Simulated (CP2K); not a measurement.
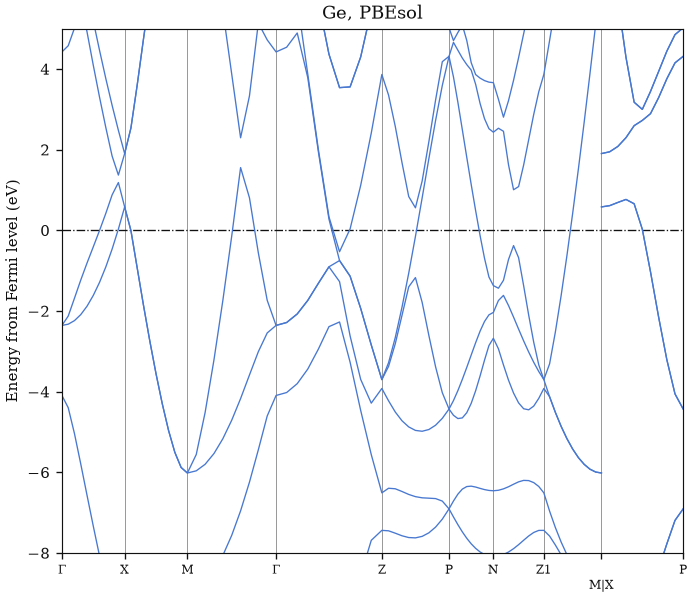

Band structure. Energies are counted from the Fermi level.

Which Bravais lattice do the labels of the path belong to?

Answer. A body-centred tetragonal lattice: the path Γ–X–M–Γ–Z–P–N–Z1–M|X–P runs through the special points of its Brillouin zone.

The material is Ge, space group I4_1/amd, 2 atoms in the primitive cell; a = 5.149 Å, c = 2.795 Å (tetragonal axes).

Computed with CP2K 2026.2: PBEsol, POTENTIAL_UZH Ge GTH-PBE-q4; TZVP-MOLOPT-PBE-GTH basis, no spin polarisation, no spin-orbit coupling, 11×11×11 k mesh, Fermi-Dirac smearing of 0.05 eV.

Metal, semiconductor or insulator?

Answer. A metal: 4 bands cross the Fermi level along this path.

Which levels at P lie nearest to the Fermi level?

Answer. At P the nearest levels lie 4.43 eV below and 4.31 eV above the Fermi level.

On which lines of the path do bands cross the Fermi level?

Answer. Bands cross the Fermi level on Γ–X, X–M, M–Γ, Γ–Z, Z–P, P–N, Z1–M and X–P, and not on N–Z1.

The potentials were made for another functional. The basis of atomic orbitals isn't converged, which shifts gaps and empty levels. The cell is at 3 GPa in this functional and basis. This isn't the form of Ge at room conditions, which is diamond. Bands are joined in order of energy, so crossings between the computed points show as kinks or gaps. In reduced coordinates of the cell that was run, X is (0, 0, 0.5), M is (−0.5, 0.5, 0.5), Z is (0.324, 0.324, −0.324), P is (0.25, 0.25, 0.25), N is (0, 0.5, 0) and Z1 is (−0.324, 0.676, 0.324).

The PBEsol band structure behind this (2 atoms in its input) took 17 s of wall time on one thread of Arm Neoverse V2. Launch command: `OMP_NUM_THREADS=1 cp2k.psmp -i ge_bands.inp -o ge_bands.out`. The host was shared, so the time is rough.
